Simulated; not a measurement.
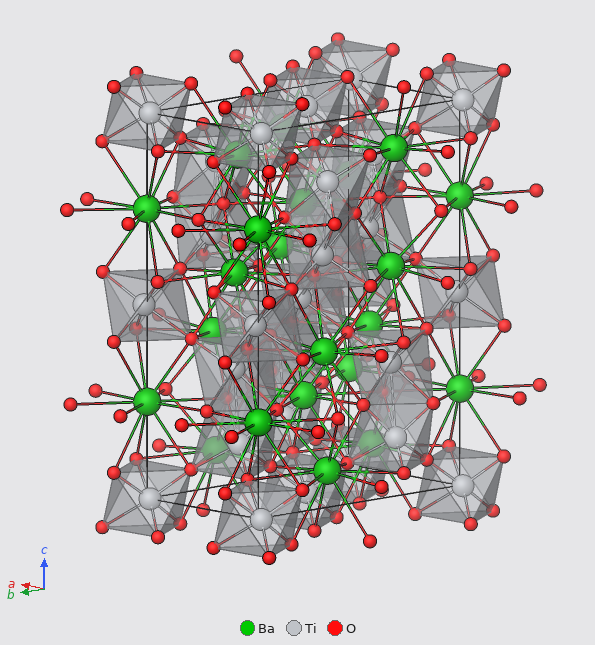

Polyhedral drawing of the structure, looking from a general direction. Lines trace the edges of the conventional unit cell. A few atoms beyond the faces are included.

BaTiO₃, space group C222_1 (No. 20), a = 5.76 Å, b = 9.91 Å, c = 13.99 Å, α = 90.00°, β = 90.00°, γ = 90.00°.

All computed values are from DFT, r2SCAN, plane waves, PAW. Settings: a kinetic-energy cutoff of 500 eV, k-points about 0.22 Å⁻¹ apart, Fermi-Dirac smearing of 0.02 eV, no spin polarisation.

Does it come out as a metal, or with a gap?

A semiconductor at this level, with a gap of 2.51 eV, direct.

The structure comes from a structure listed in the Materials Project. The picture shows the end point of a geometry optimisation with the program, DFT, r2SCAN, plane waves, PAW.

Run time: the r2SCAN relaxation behind this (30 atoms in its input) took 24 s of wall time on one NVIDIA H100 GPU, with 4 threads of AMD EPYC 7R13 (Zen 3). The host was shared, and the program was a development build.
